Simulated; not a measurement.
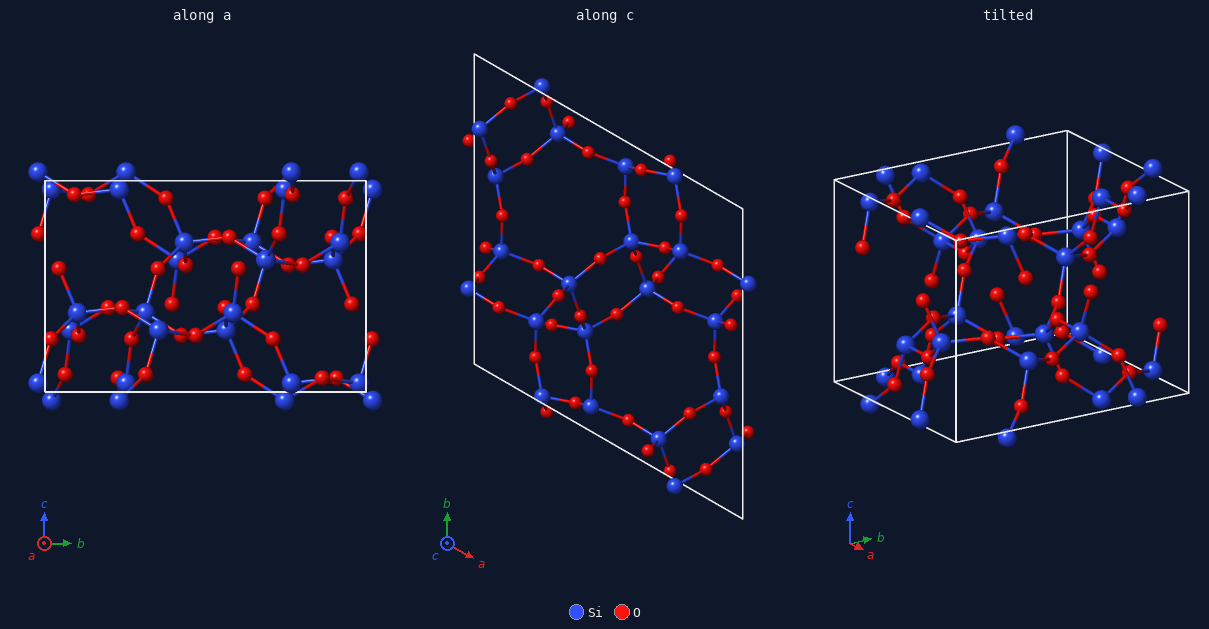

A ball-and-stick picture of a crystal structure, seen along the a axis, along the c axis and slightly off an axis. Atoms at the boundary of the conventional unit cell (the box) are drawn once for each face, edge or corner they touch. Cell: a = 12.492 Å, b = 12.492 Å, c = 7.113 Å, α = 90.00°, β = 90.00°, γ = 120.00°.

Explain the picture.

Chemical formula SiO$_{2}$. The structure has R-3 (No. 148) symmetry and a rhombohedral (trigonal R) lattice. One cell contains 18 Si, 36 O, 54 atoms in all. Each Si atom is coordinated by four O in a tetrahedral arrangement at about 1.6 Å. O is linked to two Si in a bent arrangement at about 1.6 Å. The bonds build a three-dimensional framework.

The cell started as a structure listed in the Materials Project. The atoms were relaxed in a fixed cell with the program, DFT, PBE, plane-wave PAW, scalar-relativistic.

The run behind this (18 atoms in its input) took 41 s of wall time on 4 threads of Arm Neoverse N1, with a peak memory of 0.94 GiB. The host was shared, so the time is rough. The program was a development build.
